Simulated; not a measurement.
# PtSe₂: 7 runs along one coordinate

System: PtSe₂ (3 atoms in the cell).
Method: DFT PBE+D3(BJ), scalar-relativistic, plane waves, PAW, no spin polarisation.

The 7 runs differ only in the geometry, by a shift of atoms along one path in a fixed cell. The shift s is measured from run 4: Se2 moves along the Cartesian direction (0.00, 0.00, −1.00), and Pt1 and Se3 with it in fixed proportion. The structure derives from an entry of the Crystallography Open Database.

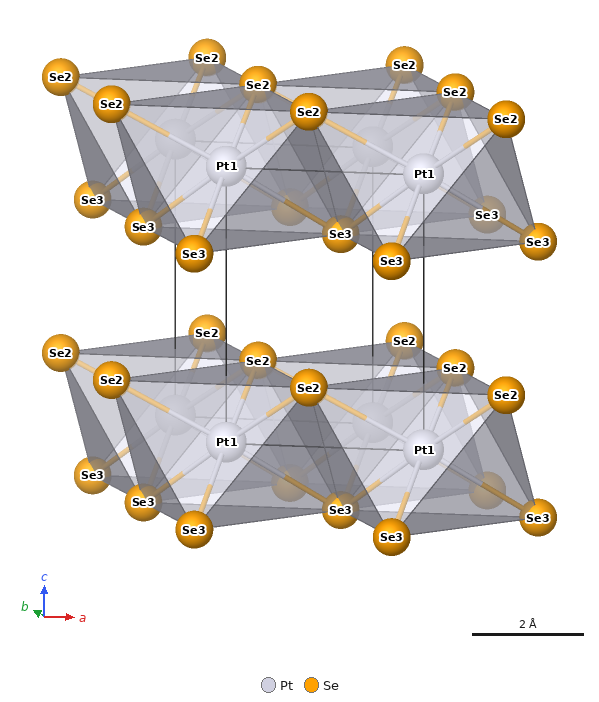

Figure 1. The structure of run 4 (polyhedral view of the cell of the calculation, seen slightly off an axis; polyhedra are completed across the faces of the cell; atoms are numbered from 1 in the order of the input).

## Input of run 4
```yaml
crystal:
  lattice:
    - [3.7240006046, 0.0, 0.0]
    - [-1.8620003023, 3.2250791273, 0.0]
    - [0.0, 0.0, 5.062]
  atoms:
    - { symbol: Pt, position: [0.0, 0.0, 0.0047981641] }
    - { symbol: Se, position: [0.3333333333, 0.6666666667, 0.2440734887] }
    - { symbol: Se, position: [0.6666666667, 0.3333333333, 0.7440734887] }
basis:
  ecutwfc: 420
kpoints:
  mp_grid: { grid: [12, 12, 10] }
hamiltonian:
  xc: pbe
  dispersion: d3bj
scf:
  occupations: { method: gaussian, width: 0.15 }
output:
  forces: true
  stress: true
  eigenvalues: true
```

Command:
```bash
dft run input.yaml --threads 2 --pin off --max-ram 5120MiB --backend cpu --events-out ev --progress --plain --runs-dir out
```

Run 3 differs from it as follows:
```diff
-    - { symbol: Pt, position: [0.0, 0.0, 0.0047981641] }
-    - { symbol: Se, position: [0.3333333333, 0.6666666667, 0.2440734887] }
-    - { symbol: Se, position: [0.6666666667, 0.3333333333, 0.7440734887] }
+    - { symbol: Pt, position: [0.0, 0.0, 0.002399082] }
+    - { symbol: Se, position: [0.3333333333, 0.6666666667, 0.2470367444] }
+    - { symbol: Se, position: [0.6666666667, 0.3333333333, 0.7470367444] }
```

## Results, with one run withheld

| run | shift s of Se2 (Å) | free energy per atom, from the lowest run given (meV) | pressure (GPa) | force along the path (eV/Å) |
| --- | --- | --- | --- | --- |
| 1 | −0.1500 | 120.29 | 5.22 | 6.279 |
| 2 | −0.0900 | 24.45 | 3.91 | 3.248 |
| 3 | −0.0150 | ? | ? | ? |
| 4 | 0.0000 | 0.00 | 3.58 | −1.636 |
| 5 | 0.0150 | 10.21 | 3.72 | −2.447 |
| 6 | 0.0600 | 64.78 | 4.46 | −4.806 |
| 7 | 0.0750 | 90.69 | 4.81 | −5.555 |

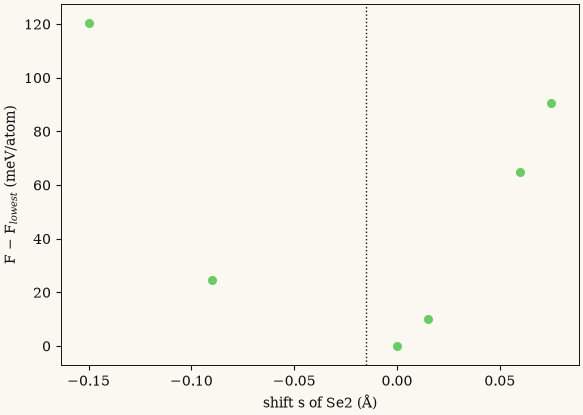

Figure 2. Free energy per atom of the runs given; the dotted line marks run 3.

What should run 3 give?

A cubic polynomial in the coordinate, fitted to the 6 runs given, misses them by at most 0.21 meV per atom. With x = s + 0.0150, it reads F = −5.8535 + 265.22 x + 8948.9 x² + 458.62 x³ (meV per atom). At run 3 it gives −5.85 meV per atom, and the run itself gives −6.14. The slope of the fit gives a force −dF/ds of −0.796 eV/Å along the path (summed over the atoms that move), and the printed forces give −0.820 eV/Å. The fit has its minimum at s = −0.0298 Å.

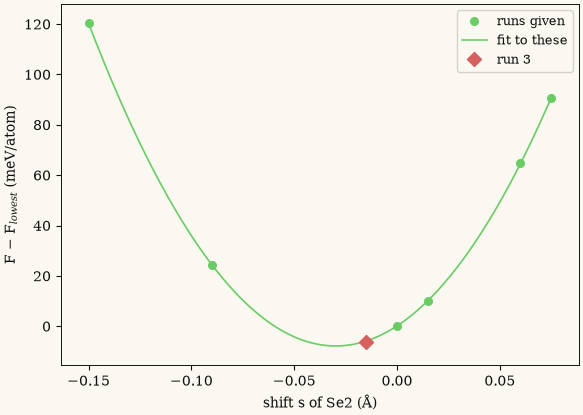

Figure 3. The fit and the withheld run.

## Output, shortened to warnings, some set-up lines, iterations and results (run 3)
```
Basis set: ecut = 420 eV, 1205 PW (Γ), exchange–correlation on 50×50×72 points (8 copies of the dense FFT grid, shifted against one another)
Symmetry: 6 space group operations
k-points: 162 of 1440 (time reversal used)
Initial density: superposition of atomic densities (neutral atoms: chi_scale 0, normalization atom), corrected by the library's trained network
[...]
SCF iter   1: F=—  HF=-23463.680302 eV  |F-HF|=—  |Δ(HF+E_count)|=         —  Δρ=2.84e-3  dr2=3.63e-3  ethr=1.77e-3  ⟨swp⟩=5.1  Hψ=18387  notcnv=0
SCF iter   2: F=—  HF=-23463.682413 eV  |F-HF|=—  |Δ(HF+E_count)|=   2.11e-3  Δρ=1.63e-3  dr2=2.29e-3  ethr=7.26e-6  ⟨swp⟩=2.1  Hψ=9982  notcnv=0
SCF iter   3: F=—  HF=-23463.681913 eV  |F-HF|=—  |Δ(HF+E_count)|=   5.00e-4  Δρ=3.21e-4  dr2=5.85e-5  ethr=4.58e-6  ⟨swp⟩=2.0  Hψ=6215  notcnv=0
SCF iter   4: F=—  HF=-23463.681899 eV  |F-HF|=—  |Δ(HF+E_count)|=   1.47e-5  Δρ=4.24e-5  dr2=7.24e-7  ethr=1.17e-7  ⟨swp⟩=2.0  Hψ=8621  notcnv=0
SCF iter   5: F=—  HF=-23463.681900 eV  |F-HF|=—  |Δ(HF+E_count)|=   9.02e-7  Δρ=1.18e-5  dr2=1.92e-7  ethr=1.45e-9  ⟨swp⟩=3.0  Hψ=8950  notcnv=0
SCF iter   6: F=-23463.681900 eV  HF=-23463.681900 eV  |F-HF|=5.10e-9  |Δ(HF+E_count)|=   1.75e-8  Δρ=3.53e-6  dr2=5.17e-9  ethr=2.00e-10  ⟨swp⟩=6.3  Hψ=20680  notcnv=0
SCF 1 converged in 6 iterations: F = -23463.681900 eV  dr2 = 5.17e-9
SCF converged after 6 iterations
Free energy (F): -23463.681900 eV
Harris-Foulkes:  -23463.681900 eV  (|F-HF|=5.10e-9)
Internal energy: -23463.675192 eV  (E = F + TS)
E sigma→0 (E₀):  -23463.678546 eV
Entropy (-TS):   -0.006708 eV (-2.236 meV/atom)
Fermi energy:    13.329674 eV
--- Per-component energies (eV) ---
  E_band       = -958.418198
  E_kinetic    = 876.387158
  E_local      = -6791.876098  (includes V_loc(G=0)·N_el)
  E_nonlocal   = -990.496862
  E_hartree    = 3150.893352
  E_xc         = -471.388991
  E_vxc        = -500.869346  (∫ρ·V_xc dr)
  E_paw        = -13277.939408  (= ΣΔE_a)
  E_vpaw       = 146.650524  (= ΣTr[D̂ρ^β])
  E_aug_tail   = -0.000984  (compensation charges beyond the density's cutoff)
  E_ewald      = -5957.822062
  E_disp       = -1.431296  (pairwise vdW)
  E_smearing   = -0.006708  (= −TS)
  E_closure    = -0.000000  (closes the sum)
  Σ components = -23463.681900   (vs F -23463.681900, Δ=0.00e0)
--- Forces (eV/Å), atoms counted from 1 ---
  atom   1  Pt    -0.00000000    -0.00000000    -0.45293790
  atom   2  Se     0.00000000    -0.00000000     0.82819516
  atom   3  Se    -0.00000000     0.00000000    -0.37525871
  max |Σ_I F_I| component: 1.45e-6 eV/Å
--- Stress (GPa, compression-positive) ---
        4.206634       0.000000       0.000000
        0.000000       4.206634       0.000000
        0.000000       0.000000       2.084407
  P = ⅓ Tr σ = 3.4992 GPa (34.992 kbar)
```

Notes: Spin–orbit coupling is left out, which matters for Pt.

Cost: 6 timed runs behind this (PBE+D3(BJ) single point; inputs of 3 atoms) needed 8.8 to 9.2 s of wall time each (median 9 s), on 2 threads of Arm Neoverse V2. The hosts were shared, and the program was a development build.
